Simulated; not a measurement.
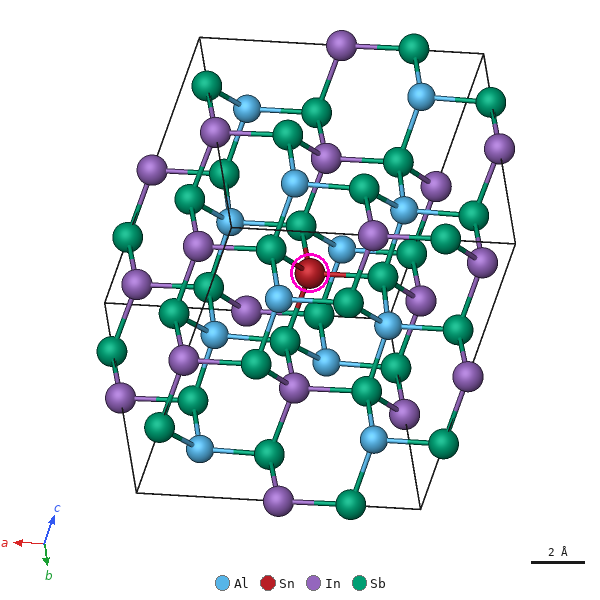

Shown here is a ball-and-stick view of the crystal, taken from a general direction. The edges of the supercell are marked. The host is AlInSb₂, in a cell of 32 sites, and the cell carries a charge of +1. A ring marks the defect's site.

> Which defect is modelled here, and what are its neighbours?

Tin on an indium site (a substitutional impurity). It is bonded to four Sb in a tetrahedral arrangement at about 2.9 Å.

The atoms were relaxed in the host's cell with the program, DFT PBE, scalar-relativistic, plane waves, PAW.

Cost: the PBE relaxation behind this (32 atoms in its input) needed 16 s (wall time) on 4 threads of Arm Neoverse V2, with a peak memory of 1.2 GiB. The machine was shared, and the program was a development build.
